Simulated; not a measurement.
# Geometry relaxation, with input and output: Al2Cu (part 1 of 2)

The run: geometry relaxation of Al2Cu (slab, 12 atoms in the cell). Method and program: DFT PBEsol, scalar-relativistic, plane waves, PAW, no spin polarisation.

The structure derives from a Materials Project entry. The input holds or restrains some coordinates. It belongs to a series of runs on one base structure; here: clean slab, lower half held.

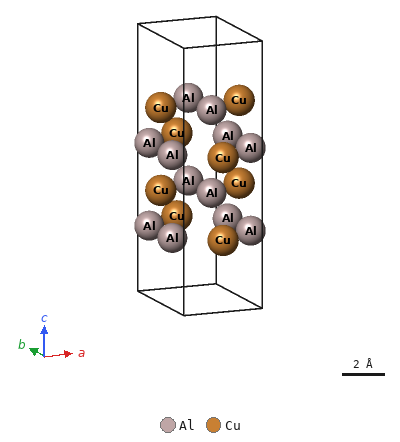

The structure as given in the input (spheres-only view of the cell of the calculation, with the vacuum cut short, seen slightly off an axis). An atom can appear more than once, as a periodic image.

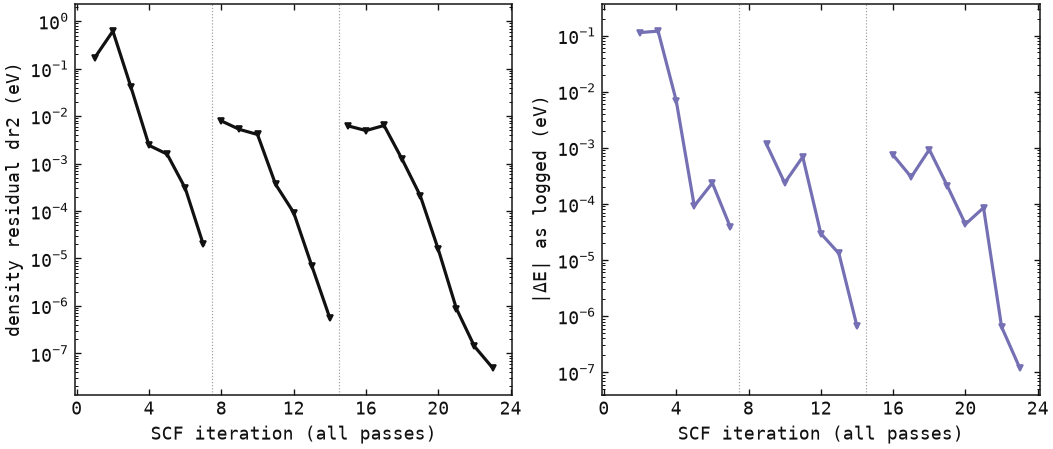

Convergence of the self-consistent field: density residual dr2 and size of the energy change against the SCF iteration. The dotted lines part the SCF passes of the relaxation: geometry steps, rejected trials and re-solves on a re-selected basis. The passes take 7, 7 and 9 iterations.

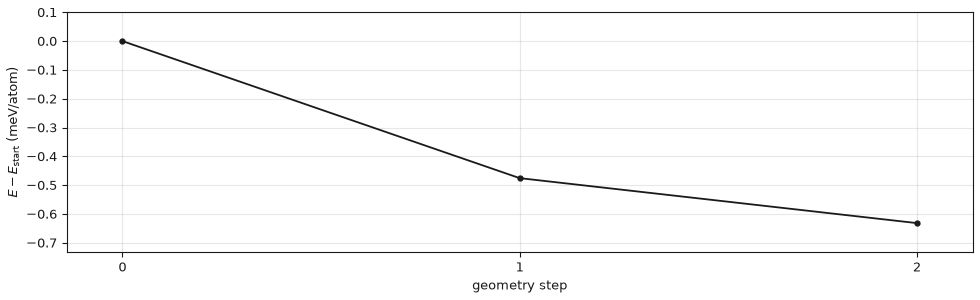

Progress of the restrained relaxation, step by step (the first geometry is step 0 here and step 1 in the log).

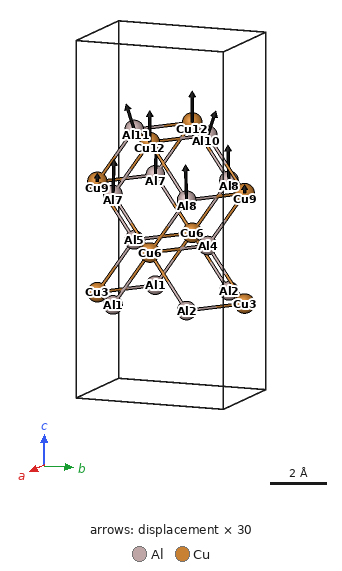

The starting structure with the displacements as black arrows, magnified 30 times (ball-and-stick view of the cell of the calculation, with the vacuum cut short, seen slightly off an axis). The largest moves, 0.044 Å, are those of Al7 and Al8. Largest moves by element: Al 0.044 Å, Cu 0.039 Å. The cell stays as it was. Among the contacts that change: Cu6–Al7 2.480 → 2.515 Å, Al10–Cu12 2.480 → 2.486 Å, Al7–Cu12 2.480 → 2.475 Å. After 2 geometry steps the energy has fallen by 0.6 meV per atom. Largest force component left free by the constraints: 0.17 eV/Å at the start, 0.016 eV/Å at the end. (Atoms are counted from 1 in the order of the input.)

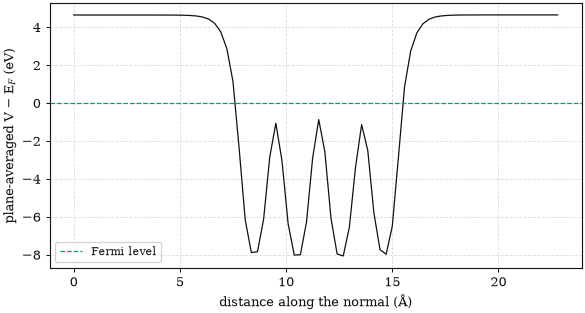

Plane average of the electrostatic potential energy of an electron across the cell, from the Fermi level. The vacuum level lies 4.65 eV above the Fermi level.

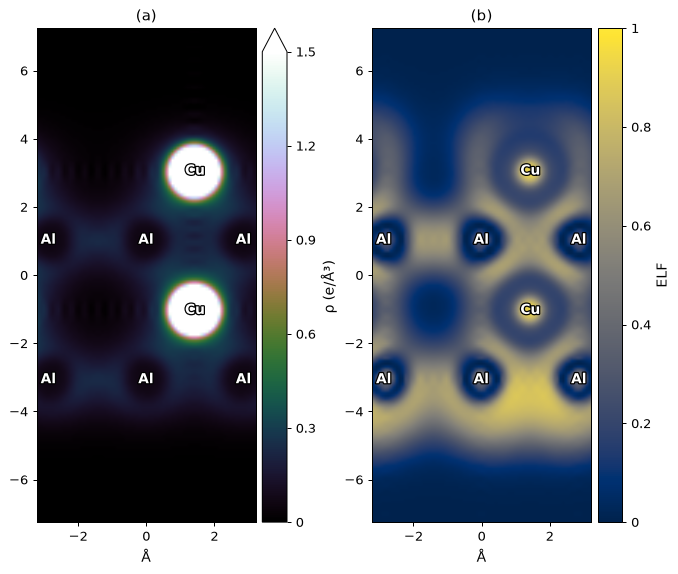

(a) valence charge density (pseudo); (b) ELF on the (100) plane of the calculation cell, a cut from vacuum to vacuum. The section cuts through Al and Cu sites. Al–Cu (2.47 Å): ρ is about 0.32 e/Å³ halfway; the ELF peaks at about 0.65 between the atoms. Al–Cu (2.51 Å): ρ at the midpoint is about 0.31 e/Å³; the ELF peaks at about 0.70 between the atoms. The density dies away to nearly zero in the vacuum. The strong features right at Cu lie inside the PAW spheres (semicore, d or f shells) and say nothing about bonding. In a PAW calculation such maps are meaningful between the atoms, not at the nuclei.

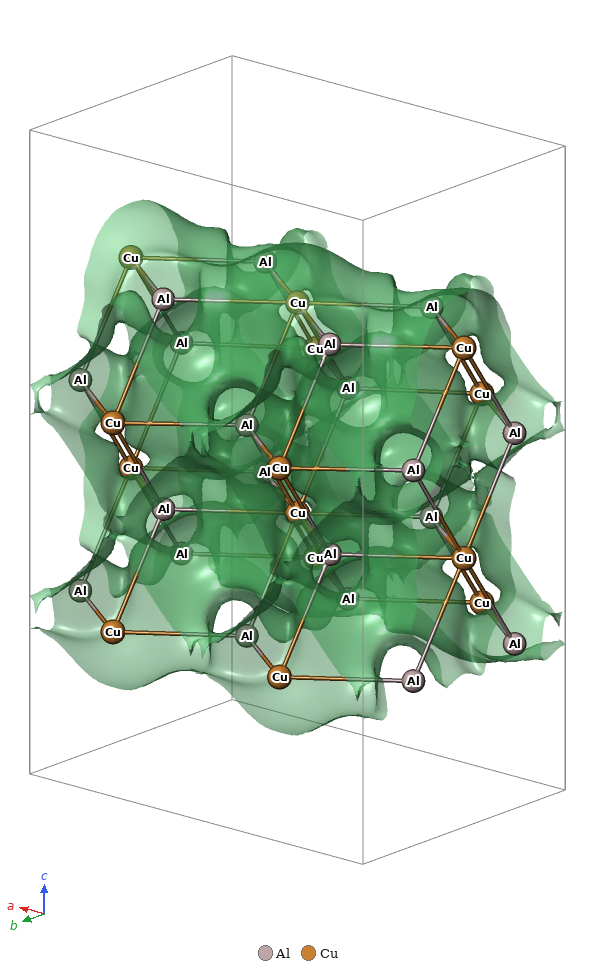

Isosurface of the valence charge density (pseudo) at 0.2 e/Å³ (green), seen at an oblique angle. Sticks mark near contacts. At this value the density is joined into sheets; it holds about 85 % of the electrons treated as valence (semicore included). On the grid the lowest density along these lines, outside the cores, is 0.27 e/Å³ (Al–Cu, 2.47 Å) and 0.26 e/Å³ (Al–Cu, 2.51 Å).

These pictures come from the run below.

### The input
```yaml
crystal:
  lattice:
    - [4.0492630891, 0.0, 0.0]
    - [0.0, 5.7260273364, 0.0]
    - [0.0, 0.0, 23.0738946337]
  atoms:
    - { symbol: Al, position: [0.0, 0.25, 0.368381677] }
    - { symbol: Al, position: [0.0, 0.75, 0.368381677] }
    - { symbol: Cu, position: [0.5, 0.0, 0.368381677] }
    - { symbol: Al, position: [0.5, 0.75, 0.4561272257] }
    - { symbol: Al, position: [0.5, 0.25, 0.4561272257] }
    - { symbol: Cu, position: [0.0, 0.5, 0.4561272257] }
    - { symbol: Al, position: [0.0, 0.25, 0.5438727743] }
    - { symbol: Al, position: [0.0, 0.75, 0.5438727743] }
    - { symbol: Cu, position: [0.5, 0.0, 0.5438727743] }
    - { symbol: Al, position: [0.5, 0.75, 0.631618323] }
    - { symbol: Al, position: [0.5, 0.25, 0.631618323] }
    - { symbol: Cu, position: [0.0, 0.5, 0.631618323] }
basis:
  ecutwfc: 420
kpoints:
  mp_grid: { grid: [7, 5, 1] }
hamiltonian:
  xc: pbesol
scf:
  occupations: { method: gaussian, width: 0.1 }
output:
  forces: true
  eigenvalues: true
  write_density: true
  write_potential: true
  elf: true
  volumetric_format: npy
relax:
  adjacent_minimum: "off"
  f_tol: 0.03
  max_steps: 70
  constraints: [{ sites: [0, 1, 2, 3, 4, 5] }]
efield:
  axis: 3
  dipole_correction: true
  ramp_width: 0.04
```

Launch command:
```bash
dft run input.yaml --threads 2 --pin off --max-ram 5120MiB --backend cpu --events-out ev --progress --plain --runs-dir out
```

### Output
```
Engine: dft, x86_64-unknown-linux-gnu
Pseudopotentials: kind: paw
Pseudopotential: Al, paw, valence charge 3, recommended cutoff 420 eV (normal), Al.paw
Pseudopotential: Cu, paw, valence charge 19, recommended cutoff 420 eV (normal), Cu.paw
Functional definition: PBEsol
  exchange = pbesol_x
  correlation = pbesol_c
Crystal: 12 atoms, lattice volume = 534.996 Å³
Basis set: ecut = 420 eV, 10483 PW (Γ), exchange–correlation on 60×80×320 points (8 copies of the dense FFT grid, shifted against one another)
Bands: 62, of which v1, the nominal top of the filled ones, is band 50 counted from 1 (49 counted from 0)
Symmetry: 4 space group operations
k-points: 12 of 35
Non-local potential: Al, projectors of the file, l = 0: 2, l = 1: 2, l = 2: 1
Non-local potential: Cu, projectors of the file, l = 0: 3, l = 1: 2, l = 2: 3, l = 3: 1
PAW form: soft (Blöchl's): semilocal exchange-correlation on the pseudo side does not see the compensation charge
PAW frozen core: Al, regenerated for the run's functional, and the local potential with it (the file was generated under x = pbe(κ = 0.804, μ = 0.2195149727645171), c = pbe(β = 0.06672455060314922))
PAW frozen core: Cu, regenerated for the run's functional, and the local potential with it (the file was generated under x = pbe(κ = 0.804, μ = 0.2195149727645171), c = pbe(β = 0.06672455060314922))
PAW one-centre angular grid: Al, 110 points (default); XC on 64 Gauss nodes
PAW one-centre angular grid: Cu, 590 points (default); XC on 64 Gauss nodes
Initial density: superposition of atomic densities (neutral atoms: chi_scale 0, normalization atom), corrected by the library's trained network
Initial wavefunctions: pseudopotential atomic-orbital guess
Functional: x = pbesol(κ = 0.804, μ = 0.12345679012345678), c = pbesol(β = 0.046)
SCF iter   1: F=—  HF=-30549.343665 eV  |F-HF|=—  |Δ(HF+E_count)|=         —  Δρ=5.58e-3  dr2=1.71e-1  ethr=1.77e-3  p=0.000 e·Å  D=5.03e-14 V/Å  ΔV_dip=-0.00 eV  dr2_dipole=5.79e-8  V_vac-E_F(+/−)=4.53/4.53 eV  ⟨swp⟩=10.9  Hψ=3622  notcnv=0  defer=4
efield: sawtooth ramp at fractional position 0.9800 (placed from the atoms, in the widest stretch of the axis that holds none; the zero of the levels goes with the place), width 0.0400; the density the first Hamiltonian is built on has a dipole p = 0.000 e·Å; the dipole correction subtracts the counter field D = 5.03e-14 V/Å, which shifts the + side's vacuum level by -0.00 eV against the − side's; the planar-averaged density in the ramp window peaks in size at 5.9e-6 e/Å³
preconditioner: auto → LDOS  [metal: Δε(μ)=0.027 eV  Ē_g=6.398 eV  σ=0.100 eV  W_gap=0.15  n_scr=78 (ndim 8)  ℏωp=13.2 eV  f_vac=0.564  D(μ)=6.64/eV (n_scr^D=24)  β→1.0]
SCF iter   2: F=—  HF=-30549.457035 eV  |F-HF|=—  |Δ(HF+E_count)|=   1.13e-1  Δρ=1.41e-2  dr2=6.19e-1  ethr=1.71e-4  p=0.000 e·Å  D=3.20e-5 V/Å  ΔV_dip=-0.00 eV  dr2_dipole=4.82e-7  V_vac-E_F(+/−)=4.65/4.65 eV  ⟨swp⟩=2.0  Hψ=1550  notcnv=0  defer=56
SCF iter   3: F=—  HF=-30549.336855 eV  |F-HF|=—  |Δ(HF+E_count)|=   1.20e-1  Δρ=3.26e-3  dr2=4.09e-2  ethr=1.71e-4  p=0.000 e·Å  D=1.54e-5 V/Å  ΔV_dip=-0.00 eV  dr2_dipole=3.06e-10  V_vac-E_F(+/−)=4.62/4.62 eV  ⟨swp⟩=2.0  Hψ=1352  notcnv=0  defer=56
SCF iter   4: F=—  HF=-30549.329894 eV  |F-HF|=—  |Δ(HF+E_count)|=   6.96e-3  Δρ=8.33e-4  dr2=2.42e-3  ethr=4.09e-5  p=-0.000 e·Å  D=-1.64e-5 V/Å  ΔV_dip=0.00 eV  dr2_dipole=5.79e-8  V_vac-E_F(+/−)=4.64/4.64 eV  ⟨swp⟩=2.7  Hψ=1374  notcnv=0  defer=53
SCF iter   5: F=—  HF=-30549.329802 eV  |F-HF|=—  |Δ(HF+E_count)|=   9.20e-5  Δρ=6.93e-4  dr2=1.58e-3  ethr=2.42e-6  p=0.000 e·Å  D=8.76e-6 V/Å  ΔV_dip=-0.00 eV  dr2_dipole=2.54e-7  V_vac-E_F(+/−)=4.64/4.64 eV  ⟨swp⟩=2.5  Hψ=1380  notcnv=0  defer=53
SCF iter   6: F=—  HF=-30549.329567 eV  |F-HF|=—  |Δ(HF+E_count)|=   2.36e-4  Δρ=2.96e-4  dr2=3.04e-4  ethr=1.58e-6  p=0.000 e·Å  D=2.74e-6 V/Å  ΔV_dip=-0.00 eV  dr2_dipole=1.31e-8  V_vac-E_F(+/−)=4.64/4.64 eV  ⟨swp⟩=2.0  Hψ=848  notcnv=0  defer=53
SCF iter   7: F=-30549.329510 eV  HF=-30549.329529 eV  |F-HF|=1.90e-5  |Δ(HF+E_count)|=   3.82e-5  Δρ=7.44e-5  dr2=1.98e-5  ethr=2.25e-8  p=0.000 e·Å  D=2.02e-6 V/Å  ΔV_dip=-0.00 eV  dr2_dipole=1.04e-8  V_vac-E_F(+/−)=4.64/4.64 eV  ⟨swp⟩=22.9  Hψ=8013  notcnv=0
SCF 1 converged in 7 iterations: F = -30549.329510 eV  dr2 = 1.98e-5
  Residual-converged pass: ⟨swp⟩=1.1  Hψ=793  notcnv=0  max |occ|·‖R‖ = 7.0e-9 eV (tolerance 1.0e-8 eV)  dr2=1.98e-5  dr2_onsite=6.96e-6  max |Δocc| = 1.8e-11
  greatest PAW one-centre occupation: 1.000 electrons in one spin orbital (limit 2), on the Cu atom at site 11 (counted from 0), in its partial waves of l = 0
relax step   1: F+E_penalty+E_count = -30549.32950962 eV  Δ(F+E_penalty+E_count) = +0.000e0 eV  max|allowed force component| = 1.672e-1 eV/Å  Δτ_max = 0.0000 Å  (7 SCF iters, dr2 threshold 2.25e-5 eV, accepted)
Initial density: handed on by an earlier stage of this run
Initial wavefunctions: those handed on with the density
iter 1 solved again at ethr=7.82e-6 eV; its pass at ethr=3.10e-3 eV (dr2=7.82e-3 eV) is discarded
SCF iter   1: F=—  HF=-30549.337276 eV  |F-HF|=—  |Δ(HF+E_count)|=         —  Δρ=1.18e-3  dr2=7.92e-3  ethr=7.82e-6  p=0.000 e·Å  D=2.12e-6 V/Å  ΔV_dip=-0.00 eV  dr2_dipole=5.20e-4  V_vac-E_F(+/−)=4.64/4.64 eV  ⟨swp⟩=2.0  Hψ=2273  notcnv=0  defer=56
efield: sawtooth ramp at fractional position 0.9800 (handed on by an earlier solve), width 0.0400; the density the first Hamiltonian is built on has a dipole p = 0.000 e·Å; the dipole correction subtracts the counter field D = 2.12e-6 V/Å, which shifts the + side's vacuum level by -0.00 eV against the − side's; the planar-averaged density in the ramp window peaks in size at 3.0e-6 e/Å³
preconditioner: auto → LDOS  [metal: Δε(μ)=0.015 eV  Ē_g=6.435 eV  σ=0.100 eV  W_gap=0.08  n_scr=78 (ndim 8)  ℏωp=13.2 eV  f_vac=0.562  D(μ)=6.43/eV (n_scr^D=24)  β→1.0]
SCF iter   2: F=—  HF=-30549.336127 eV  |F-HF|=—  |Δ(HF+E_count)|=   1.15e-3  Δρ=1.10e-3  dr2=5.25e-3  ethr=7.82e-6  p=0.001 e·Å  D=1.86e-4 V/Å  ΔV_dip=-0.00 eV  dr2_dipole=3.11e-4  V_vac-E_F(+/−)=4.64/4.64 eV  ⟨swp⟩=2.0  Hψ=1156  notcnv=0  defer=56
SCF iter   3: F=—  HF=-30549.335890 eV  |F-HF|=—  |Δ(HF+E_count)|=   2.37e-4  Δρ=1.09e-3  dr2=4.10e-3  ethr=5.25e-6  p=-0.001 e·Å  D=-2.08e-4 V/Å  ΔV_dip=0.00 eV  dr2_dipole=8.87e-5  V_vac-E_F(+/−)=4.65/4.65 eV  ⟨swp⟩=2.0  Hψ=1239  notcnv=0  defer=56
SCF iter   4: F=—  HF=-30549.335201 eV  |F-HF|=—  |Δ(HF+E_count)|=   6.89e-4  Δρ=2.91e-4  dr2=3.65e-4  ethr=4.10e-6  p=-0.001 e·Å  D=-2.40e-4 V/Å  ΔV_dip=0.01 eV  dr2_dipole=1.33e-5  V_vac-E_F(+/−)=4.65/4.65 eV  ⟨swp⟩=2.0  Hψ=895  notcnv=0  defer=56
SCF iter   5: F=—  HF=-30549.335230 eV  |F-HF|=—  |Δ(HF+E_count)|=   2.97e-5  Δρ=1.44e-4  dr2=9.27e-5  ethr=3.65e-7  p=-0.001 e·Å  D=-1.86e-4 V/Å  ΔV_dip=0.00 eV  dr2_dipole=5.09e-6  V_vac-E_F(+/−)=4.65/4.65 eV  ⟨swp⟩=2.1  Hψ=1049  notcnv=0  defer=56
SCF iter   6: F=—  HF=-30549.335217 eV  |F-HF|=—  |Δ(HF+E_count)|=   1.31e-5  Δρ=2.86e-5  dr2=7.05e-6  ethr=9.27e-8  p=-0.001 e·Å  D=-1.75e-4 V/Å  ΔV_dip=0.00 eV  dr2_dipole=1.20e-6  V_vac-E_F(+/−)=4.65/4.65 eV  ⟨swp⟩=2.1  Hψ=1040  notcnv=0  defer=56
SCF iter   7: F=-30549.335218 eV  HF=-30549.335218 eV  |F-HF|=9.18e-8  |Δ(HF+E_count)|=   6.61e-7  Δρ=5.95e-6  dr2=5.54e-7  ethr=1.75e-9  p=-0.000 e·Å  D=-1.64e-4 V/Å  ΔV_dip=0.00 eV  dr2_dipole=1.05e-7  V_vac-E_F(+/−)=4.65/4.65 eV  ⟨swp⟩=20.7  Hψ=7371  notcnv=0
SCF 2 converged in 7 iterations: F = -30549.335218 eV  dr2 = 5.54e-7
  Residual-converged pass: ⟨swp⟩=1.0  Hψ=792  notcnv=0  max |occ|·‖R‖ = 6.8e-9 eV (tolerance 1.0e-8 eV)  dr2=5.54e-7  dr2_onsite=1.02e-8  max |Δocc| = 7.7e-12
relax step   2: F+E_penalty+E_count = -30549.33521786 eV  Δ(F+E_penalty+E_count) = -5.708e-3 eV  max|allowed force component| = 7.624e-2 eV/Å  Δτ_max = 0.0234 Å  (7 SCF iters, dr2 threshold 1.75e-6 eV, accepted)
```

A run of the PBEsol relaxation behind this (12 atoms in its input) took 2.2 min on 2 threads of AMD EPYC 7R43 (Zen 3), with a peak memory of 0.94 GiB. The host was shared, so the time is rough. The program was a development build.
